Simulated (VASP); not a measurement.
The cell below is Te₂W in space group P6_3/mmc. Origin of the cell: a cell listed in the Materials Project, as set up for an electronic-structure calculation.

```cif
data_structure
_symmetry_space_group_name_H-M 'P6_3/mmc'
_symmetry_Int_Tables_number 194
_cell_length_a 3.5615
_cell_length_b 3.5615
_cell_length_c 14.8472
_cell_angle_alpha 90.000
_cell_angle_beta 90.000
_cell_angle_gamma 120.000
_cell_volume 163.10
loop_
_atom_site_label
_atom_site_type_symbol
_atom_site_symmetry_multiplicity
_atom_site_Wyckoff_symbol
_atom_site_fract_x
_atom_site_fract_y
_atom_site_fract_z
_atom_site_occupancy
W1 W 2 c 0.66667 0.33333 0.75000 1
Te1 Te 4 f 0.33333 0.66667 0.62918 1
```

The atoms' radii are covalent radii (Cordero): W 1.62 Å, Te 1.38 Å.

Find the largest hole by geometry, and further ones that a grid search gives (radius above 0.15 Å; smaller ones may be missed, and maxima closer than 0.25 Å are merged).

| hole | site | x, y, z | radius (Å) | nearest atoms | shape |
| --- | --- | --- | --- | --- | --- |
| V1 | 2a | 0.000, 0.000, 0.000 | 1.43 | 6 Te | octahedral |
| V2 | 4f | 0.333, 0.667, 0.037 | 1.09 | 4 Te (then 1 W) | tetrahedral |
| V3 | 4e | 0.000, 0.000, 0.331 | 0.76 | 3 Te + 3 W | distorted octahedral |
| V4 | 2d | 0.667, 0.333, 0.250 | 0.41 | 3 W + 2 Te | trigonal bipyramidal |

Nearest atoms are those whose sphere lies within 0.15 Å of the hole's sphere; in brackets, those within 0.5 Å. The largest sphere that fits anywhere has a diameter of 2.86 Å; the largest that can travel through the crystal, about 2.0 Å.

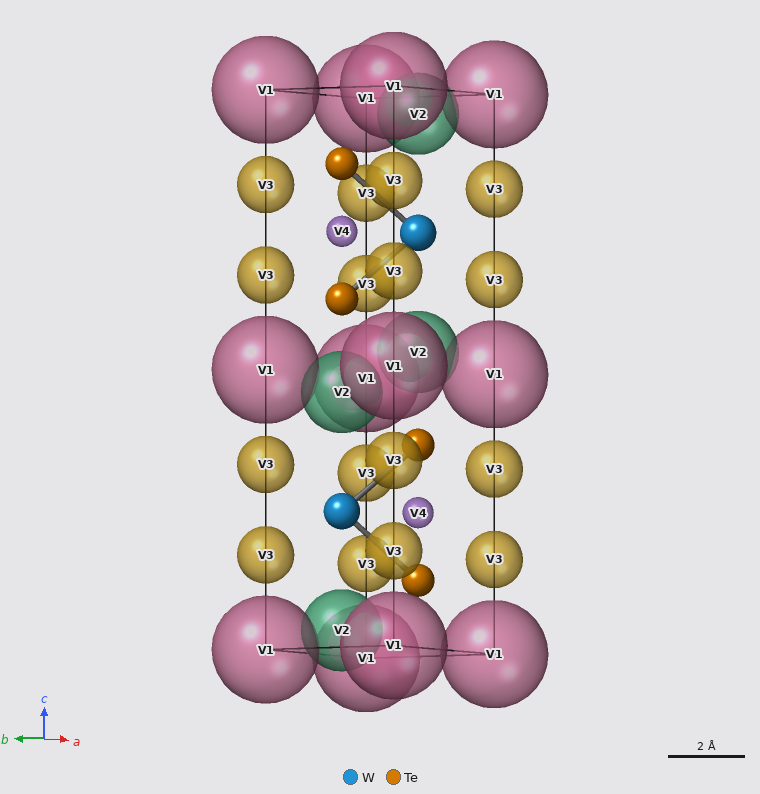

Translucent spheres (V1, V2, V3, V4) fill the 4 holes listed first by a grid search for holes with a radius above 0.15 Å (the largest is sure; smaller ones may be missed, and maxima closer than 0.25 Å are merged) at their true size; atoms are drawn smaller than their model radii. View from a free direction.

Time and hardware: the PBE single point behind this (6 atoms in its input) needed 2.2 min (wall time) on one MPI rank of Intel Xeon Platinum 8488C (Sapphire Rapids). Command: `mpirun -np 1 vasp_std > vasp.out`. The host was shared with other jobs, which can slow a run.
